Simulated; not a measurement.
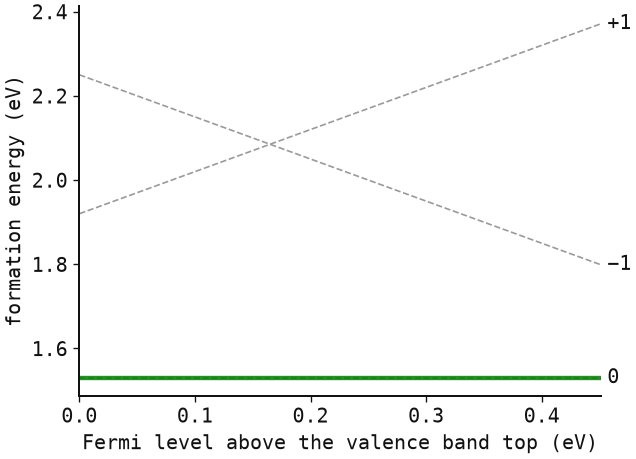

Caption: Formation energy of each charge state against the Fermi level for substitution (removed Si, added C) in Si. The thick line follows the lowest charge state; the axis spans the host's computed gap.

Charge 0 is the lowest at every Fermi level in the gap, so no transition level lies inside it. The lowest state is 0 at the valence band top, 0 at mid-gap and 0 at the conduction band bottom, 0.45 eV higher. With the Fermi level at mid-gap the formation energy is 1.5 eV against the elements' standard states.

Computed with an electronic-structure code: charge states of a point defect in a periodic supercell, each relaxed, energies over the elements' standard states with the Fermi level at the host's valence band top, point-charge and potential alignment terms added, no band filling term, levels over that top; plane waves with PAW datasets; energies extrapolated to zero smearing. Level: PBE, allowed.

- host atoms in supercell: 48
- wave cutoff: 420 eV
- k mesh: 2×2×2
- occupations: Gaussian
- smearing width: 0.02 eV
- k shift: (0.5, 0.5, 0.5) (mesh steps)
- start displacement: 0 Å
- defect kind: substitution
- removed element: Si
- added element: C
- defect place: (0.3333, 0.6667, 0.0629) (fraction of the host cell vector)
- host gap: 0.451 eV
- static dielectric xx yy zz: (12.62, 12.62, 13.71)

The given structure:
```xyz
4
Lattice="3.8513 0.0000 0.0000 -1.9256 3.3353 0.0000 0.0000 0.0000 6.3650" Properties=species:S:1:pos:R:3 pbc="T T T"
Si    0.0000    2.2235    0.4004
Si    1.9257    1.1118    3.5829
Si    0.0000    2.2235    2.7821
Si    1.9257    1.1118    5.9646
```

Note: a crossing between the sampled k points may be missed; bands overlap; charged cell in a neutralising background; coarse k mesh; fractional moment from partly filled bands; narrow smearing for a metal; small supercell; starting moments lost; symmetry that the supercell leaves at the site kept.

Wall times with 48 atoms in the input: PBE single point, 7.5 s; PBE relaxation (3 runs), 88 s to 2.2 min each. They ran on 4 threads of Arm Neoverse V1. Launch command: `dft run input.yaml --threads 4 --pin off --max-ram 6144MiB --backend cpu --events-out ev --progress --plain --runs-dir out`. This isn't a like-for-like benchmark. The machines were shared, and the program was a development build.
